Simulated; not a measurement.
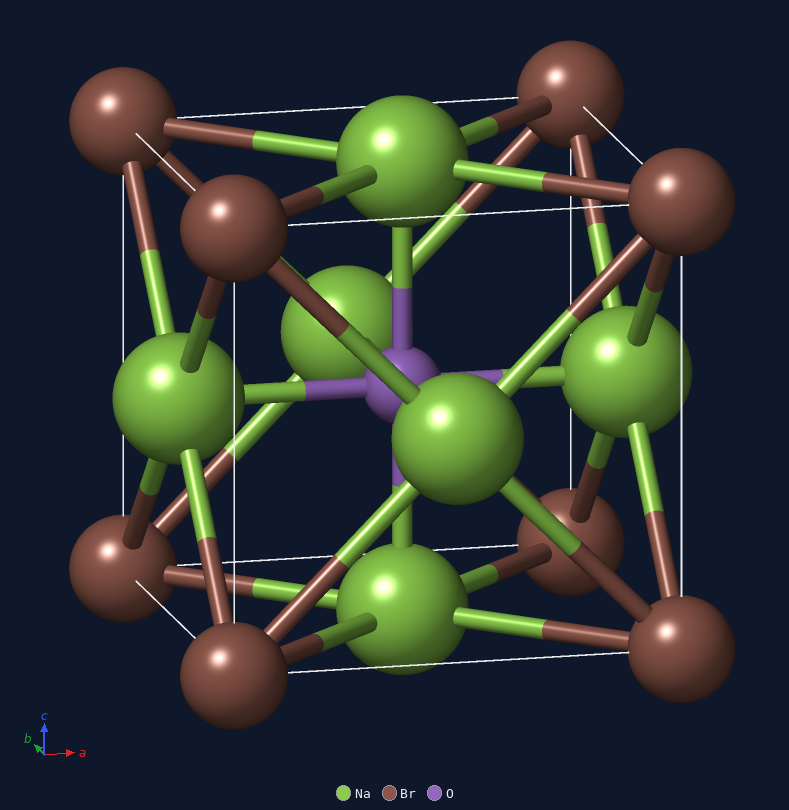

An orthographic ball-and-stick view of the structure, slightly off an axis. The parallelepiped is the conventional unit cell.

Na$_{3}$BrO, cubic antiperovskite, space group Pm-3m (No. 221), a = 4.536 Å, b = 4.536 Å, c = 4.536 Å, α = 90.00°, β = 90.00°, γ = 90.00°. The structure comes from a structure listed in the Materials Project. Earlier steps of the study, as a rule a relaxation of our own, may have changed the cell and positions, so they can lie some per cent off the listed ones. An electronic-structure calculation with the program was run on it.

This one geometry was computed with an electronic-structure code (DFT, plane waves, PAW) at six levels of theory: PBE0, PBE, HSE06, r2SCAN0, dielectric-dependent PBE0 (fraction 1/eps_inf of PBE) and PBE with spin-orbit coupling. It was relaxed beforehand with r2SCAN.

Which level gives the highest pressure at this volume, and what does that say about its equilibrium volume?

Highest: PBE (1.6 GPa) and PBE with spin-orbit coupling (1.6 GPa), which points to the largest equilibrium volume. Lowest, with the smallest volume: r2SCAN0 (-0.6 GPa). Levels within 0.5 GPa of each other can't be told apart.

How does the band gap change with the level of theory?

PBE with spin-orbit coupling: a gap of 2.00 eV, direct; PBE: a gap of 2.02 eV, direct; HSE06: a gap of 3.38 eV, direct; PBE0: a gap of 4.09 eV, direct; r2SCAN0: a gap of 4.47 eV, direct; dielectric-dependent PBE0 (fraction 1/eps_inf of PBE): a gap of 4.62 eV, direct.

Collect the results in a table.

| level | cutoff (eV) | k-mesh of the run's cell | gap (eV) | pressure (GPa) |
| --- | --- | --- | --- | --- |
| PBE0 | 420 | 4×4×4 | 4.09 | 0.4 |
| PBE | 420 | 6×6×6 | 2.02 | 1.6 |
| HSE06 | 420 | 4×4×4 | 3.38 | 0.4 |
| r2SCAN0 | 500 | 4×4×4 | 4.47 | -0.6 |
| dielectric-dependent PBE0 (fraction 1/eps_inf of PBE) | 420 | 4×4×4 | 4.62 | 0.1 |
| PBE with spin-orbit coupling | 420 | 6×6×6 | 2.00 | 1.6 |

Gaps are taken on the k-mesh, the band path or extra points of each run.

Run times: 6 timed runs behind this (inputs of 5 atoms) took 1.7 to 32 s of wall time each (median 22 s), on 4 threads of Arm Neoverse V1. For example: PBE band structure, 1.7 s; HSE06 single point, 22 s; PBE0 single point, 23 s; r2SCAN0 single point, 32 s. Launch command: `dft run input.yaml --threads 4 --pin off --max-ram 5529MiB --backend cpu --events-out ev --progress --plain --runs-dir out`. Each time covers all that its run computed. The hosts were shared, so the times are rough. The program was a development build.
